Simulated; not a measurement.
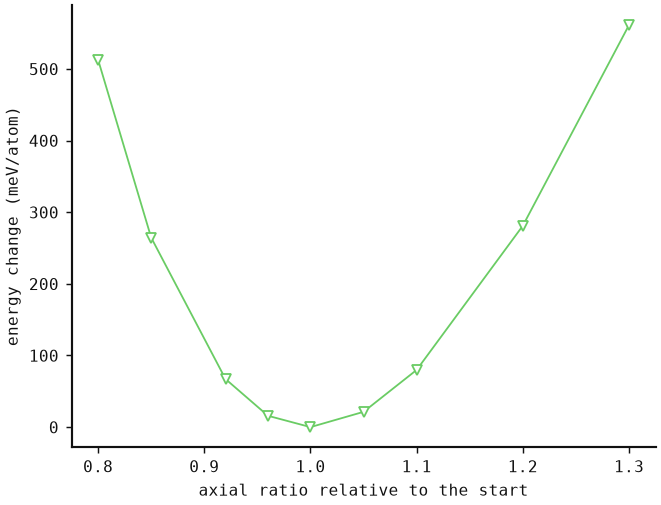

Plotted: energy change against relative axial ratio.

Calculation: deformation of a crystal at fixed volume, lengths along the axis scaled against those across it, fractional coordinates fixed, by plane-wave density functional theory with PAW datasets, free energies less that of the undisturbed cell, pressure positive in compression; scalar-relativistic. Level: LDA, no spin polarisation.

**For which of these solids was it computed?**
A. SnO₂, P4_2/mnm (No. 136), 11.9 Å³/atom, path axial
B. AlGaN₂, P3m1 (No. 156), 10.6 Å³/atom, path axial
C. CaF₂, Pmc2_1 (No. 26), 13.2 Å³/atom, path axial

B, AlGaN₂: energy change from 0 meV/atom to 561 meV/atom. The others give: CaF₂, energy change from 0 meV/atom to 106 meV/atom; SnO₂, energy change from 0 meV/atom to 334 meV/atom.

For AlGaN₂, limits of the calculation: the atomic fractions, and in a volume scan the shape, are frozen while scaling, which makes layered, chain and framework solids too stiff.

For CaF₂, limits of the calculation: the atomic fractions, and in a volume scan the shape, are frozen while scaling, which makes layered, chain and framework solids too stiff.

For SnO₂, limits of the calculation: the atomic fractions, and in a volume scan the shape, are frozen while scaling, which makes layered, chain and framework solids too stiff.

Run times: 25 of the runs behind this (LDA single point; inputs of 4 to 6 atoms) took 14 to 30 s of wall time each (median 23 s), on one thread of AMD EPYC (Zen 3) or Intel Xeon at 2.5 GHz (Skylake/Cascade Lake). Launch command: `dft run input.yaml --threads 1 --pin off --max-ram 2560MiB --backend cpu --events-out ev --progress --plain --runs-dir out`. The hosts were shared, so the times are rough. The program was a development build.
